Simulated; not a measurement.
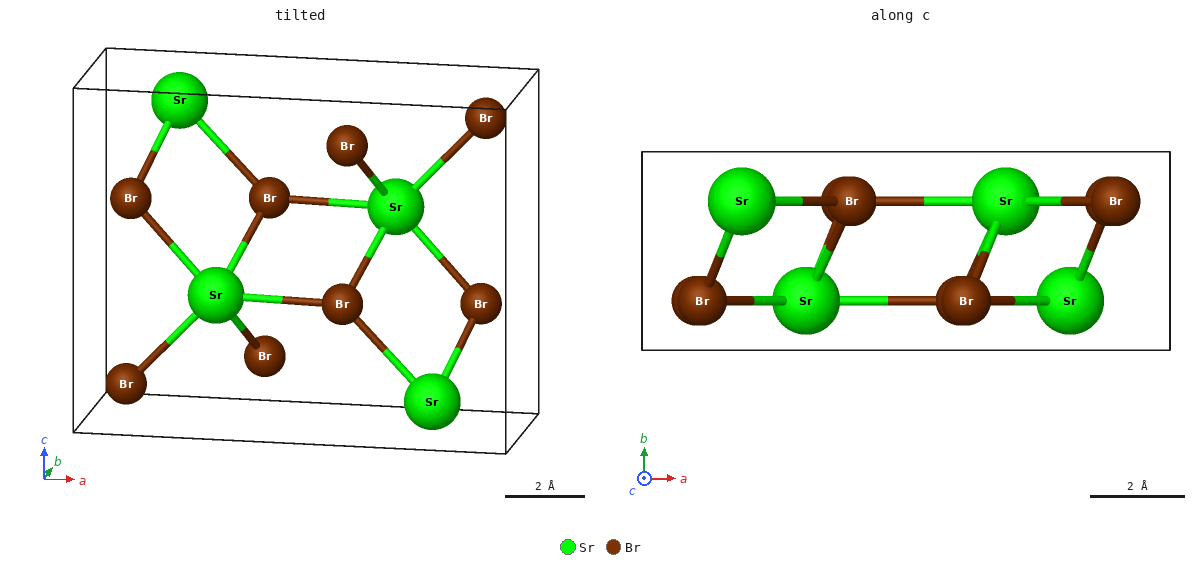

The crystal in a ball-and-stick representation, seen slightly off an axis and along the c axis. The lines enclose the conventional unit cell; boundary atoms appear with their images. Cell: a = 11.30 Å, b = 4.25 Å, c = 9.10 Å, α = 90.00°, β = 90.00°, γ = 90.00°.

Where the cell comes from: a structure as deposited in the Crystallography Open Database, scaled to 96.8 % of the listed volume. No relaxation was applied. A calculation with the program used it as input.

> Describe the arrangement of the atoms.

It has the composition SrBr$_{2}$. The atoms follow space group Pnma (No. 62); the Bravais lattice is primitive orthorhombic. Counting shared atoms by their share gives 4 Sr, 8 Br, or 12 atoms. Sr bonds to seven Br at about 3.1 to 3.4 Å. Br takes two kinds of site: 4c with four Sr at about 3.1 to 3.4 Å; 4c with three Sr in a trigonal pyramidal arrangement at about 3.1 to 3.3 Å. The bonds build a three-dimensional framework.

Method used: DFT, PAW plane waves, r2SCAN. It ran with 500 eV cutoff, k-points about 0.25 Å⁻¹ apart, Fermi-Dirac smearing of 0.1 eV, no spin polarisation.

> Is the electronic structure metallic or gapped?

An insulator at this level, with a gap of 4.22 eV on the k-mesh.

> Give the Bader charge of each element.

Sr +1.62 e; Br -0.81 e.

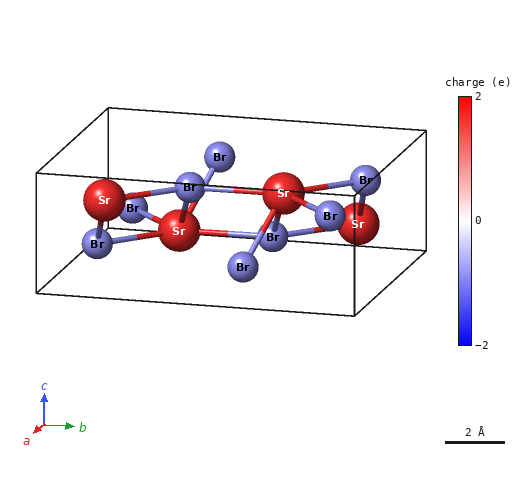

The atoms coloured by those charges. The run's cell of 12 atoms is drawn, so axes and origin can differ from the first picture.

> Do the forces and the stress vanish for this geometry?

No. The largest force is 0.30 eV/Å, on Br. The pressure is -1.3 GPa. The stress isn't hydrostatic: its largest component is 4.0 GPa in size.

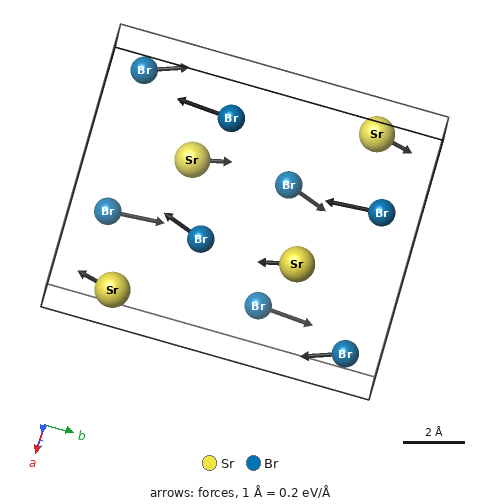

The forces as arrows. The run's cell of 12 atoms is drawn, so axes and origin can differ from the first picture.

Timing: the run behind this (12 atoms in its input) took 6.4 min of wall time on one thread (processor not recorded). The program was a development build.
